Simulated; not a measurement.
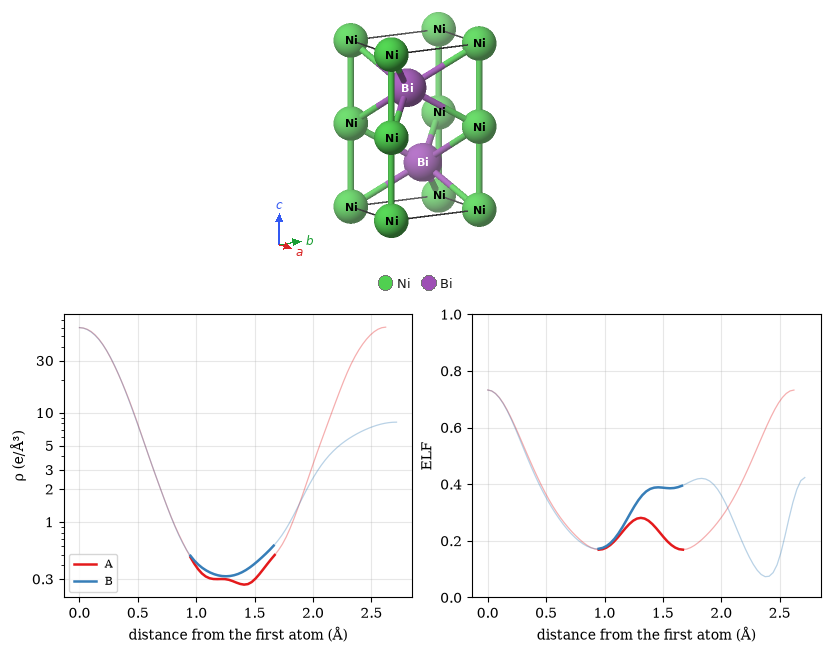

The picture shows: NiBi. Valence pseudo-density and ELF along straight lines between neighbouring atoms. Thin, pale parts lie inside the atomic spheres. The structure is drawn too.

Space group P6₃/mmc; a structure from a database of computed crystals, not necessarily the ambient phase; computed pressure about −2 GPa in this cell; the program warned that a starting moment wasn't kept; spin-polarised, but the moments vanished.

Theory: DFT, PBEsol, PAW with the program's default frozen-core files, scalar-relativistic.

Core electrons are frozen (PAW), and the valence fields are smoothed inside the atomic spheres.

```
Ni Bi
1.0
     4.11794    0.00000    0.00000
    -2.05897    3.56624    0.00000
     0.00000    0.00000    5.24381
Ni Bi
2 2
Cartesian
  0.0000 0.0000 2.6219
  0.0000 0.0000 0.0000
  0.0000 2.3775 1.3110
  2.0590 1.1887 3.9329
```

**Which curve belongs to which contact (Ni–Bi and Ni–Ni)? The first atom named is at distance zero.**

Curve A: Ni–Ni (2.62 Å): ρ is about 0.29 e/Å³ halfway; the ELF is about 0.30 at the midpoint: no localised pair shows between them. Curve B: Ni–Bi (2.71 Å): the density is about 0.33 e/Å³ at the midpoint; the ELF is about 0.35 at the midpoint.

Timing: a run of the calculation behind this (4 atoms in its input) took 16 s of wall time on 2 threads of Arm Neoverse V2, with a peak memory of 0.53 GiB. The command was `dft run input.yaml --threads 2 --pin off --max-ram 6144MiB --backend cpu --events-out ev --progress --plain --runs-dir out`. The host was shared, so the time is rough. The program was a development build.
